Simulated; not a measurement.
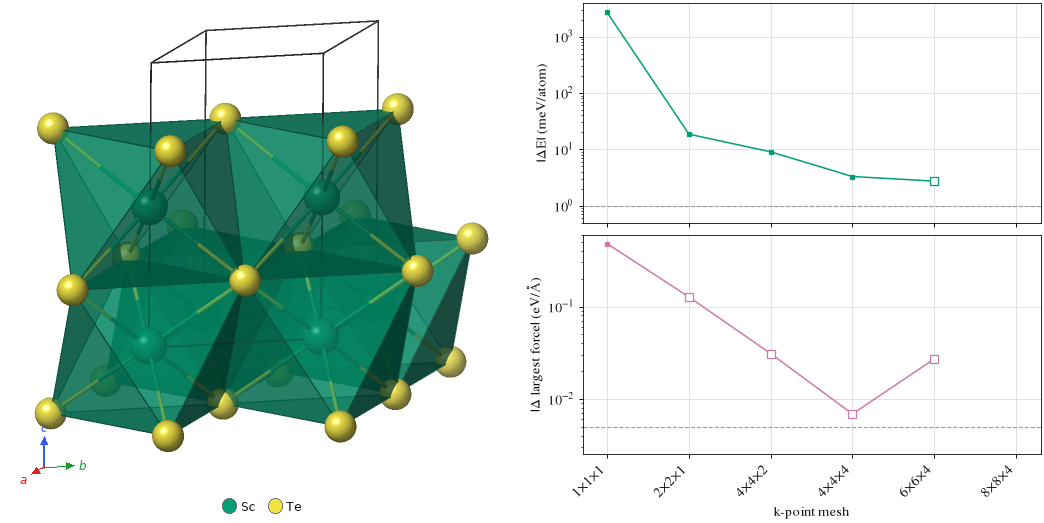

Beside the plot: the structure.

Convergence test: the k-point mesh is varied and all else is held.
- system: ScTe (P1, 4 atoms in the cell)
- method: DFT PBE, scalar-relativistic, plane waves, PAW; cutoff 420 eV, Gaussian smearing of 0.1 eV
ΔE is the free energy less its value at the densest setting, 8×8×4.
Dashed lines or grey bands mark the tolerance: 1 meV/atom and 0.005 eV/Å.
On logarithmic panels, open markers lie below the reference value and filled ones above.
The atoms sit off their equilibrium sites.

### What is enough for the free energy to 1 meV/atom?

The free energy at the last setting but one, 6×6×4, is still more than 1 meV/atom from the densest setting's value, so the scan doesn't show it converged. It is off by 2700 meV/atom at 1×1×1, 9 meV/atom at 4×4×2 and 2.7 meV/atom at 6×6×4. The system is metallic at this level, and the Fermi surface makes the k-point sum converge slowly and unevenly.

### And the largest force, to 0.005 eV/Å?

The largest force at the last setting but one, 6×6×4, is still more than 0.005 eV/Å from the densest setting's value, so the scan doesn't show it converged. It is off by 0.48 eV/Å at 1×1×1, 0.031 eV/Å at 4×4×2 and 0.027 eV/Å at 6×6×4.

Timing: 6 timed runs behind this (PBE single point; inputs of 4 atoms) needed 0.48 to 15 s of wall time each (median 3.1 s), on 2 threads (processor not recorded). The program was a development build.
